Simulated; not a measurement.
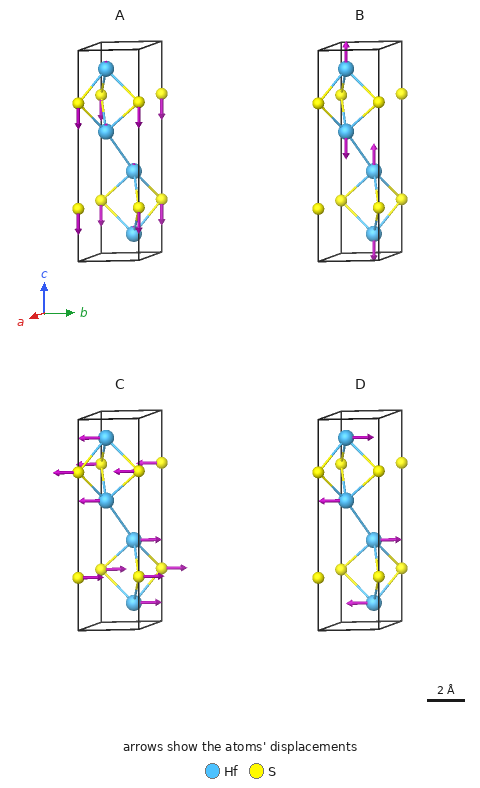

Four optical modes of a crystal of Hf$_{2}$S at 1.02 times its rest volume at the zone centre, in no order (one member of each degenerate set). The purple arrows give the relative displacements of the atoms. Style: ball-and-stick. Shown: the cell of the calculation, slightly off an axis.

All numbers below come from DFT LDA, scalar-relativistic, plane waves, PAW. Settings: plane-wave cutoff 420 eV; k-point mesh 12 × 12 × 4; occupations fermi dirac; smearing width 0.15 eV; no spin polarisation.

The frequencies depend somewhat on the k-mesh and the smearing.

**Rank the modes by frequency, softest first.**

C (73 cm⁻¹), D (109 cm⁻¹), B (148 cm⁻¹), A (319 cm⁻¹). C, E₂g: All motion is along b; atoms of one kind move against one another, with no net shift of any sublattice; the kinetic energy is shared as Hf 92 %, S 8 %. D, E₁g: The S atoms stay at rest; all motion is along b; atoms of one kind move against one another, with no net shift of their sublattice. B, A₁g: The S atoms stay at rest; all motion is along c; atoms of one kind move against one another, with no net shift of their sublattice. A, A₂u: The S sublattice moves against the Hf sublattice, along c; the kinetic energy is shared as S 92 %, Hf 8 %. The crystal is metallic in this run.

The LDA phonon run behind this took 7.4 min (wall time) on 2 threads of Intel Xeon Platinum 8375C (Ice Lake), with a peak memory of 3.9 GiB. Launch command: `dft run input.yaml --threads 2 --pin off --max-ram 6144MiB --backend cpu --events-out ev --progress --plain --runs-dir out`. The host was shared with other jobs. The program was a development build.
